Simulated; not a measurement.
System: AlGaN₂, space group P-4m2 (No. 115).

The given structure:
```yaml
crystal:
  lattice:
    - [3.13853, 0.00000, 0.00000]
    - [0.00000, 3.13853, 0.00000]
    - [0.00000, 0.00000, 4.42236]
  atoms:
    - { symbol: Al, position: [0.50000, 0.50000, 0.50000] }
    - { symbol: Ga, position: [0.00000, 0.00000, 0.00000] }
    - { symbol: N, position: [0.50000, 0.00000, 0.73908] }
    - { symbol: N, position: [0.00000, 0.50000, 0.26092] }
```

Computed with an electronic-structure code: one atom of a crystal moved along a line, all else fixed, by plane-wave density functional theory with PAW datasets, free energies less that of the undisturbed cell; scalar-relativistic. Level: r2SCAN, no spin polarisation.

- wave cutoff: 500 eV
- k mesh: 8×8×6
- occupations: Gaussian
- smearing width: 0.05 eV
- k shift: (0, 0, 0) (mesh steps)
- start: relaxed
- moved atom: 1
- direction: (0.5774, 0.5774, 0.5774) (Cartesian unit vector)

The points at displacement −0.4, 0.2 and 0.6 follow from computed ones by symmetry.

Predict the energy change against displacement. The displacement takes the values −0.6, −0.4, −0.2, 0.0, 0.2, 0.4, 0.5, 0.6 Å.

The energy rises on both sides of the starting structure, which is therefore the lowest of these points. The energy change is 4.09 eV/cell at displacement −0.6 Å and 4.09 eV/cell at 0.6 Å; the lowest computed point is at displacement 0.0 Å (0.00 eV/cell), and no other minimum shows. The harmonic force constant k (E = k x²/2 near the start) is 19.2 eV/Å².

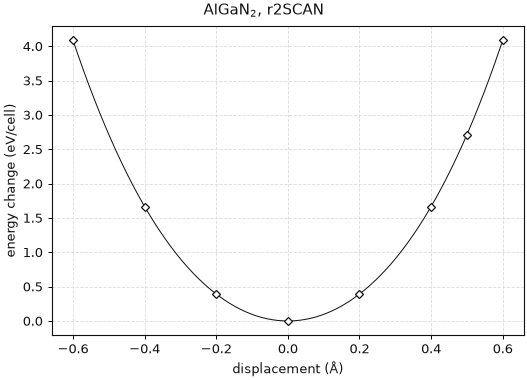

Run times: 5 of the runs behind this (r2SCAN single point; inputs of 4 atoms) took 25 to 94 s of wall time each (median 75 s), on one thread of Intel Xeon at 2.5 GHz (Skylake/Cascade Lake). Launch command: `dft run input.yaml --threads 1 --pin off --max-ram 2560MiB --backend cpu --events-out ev --progress --plain --runs-dir out`. The hosts were shared with other jobs. The program was a development build.
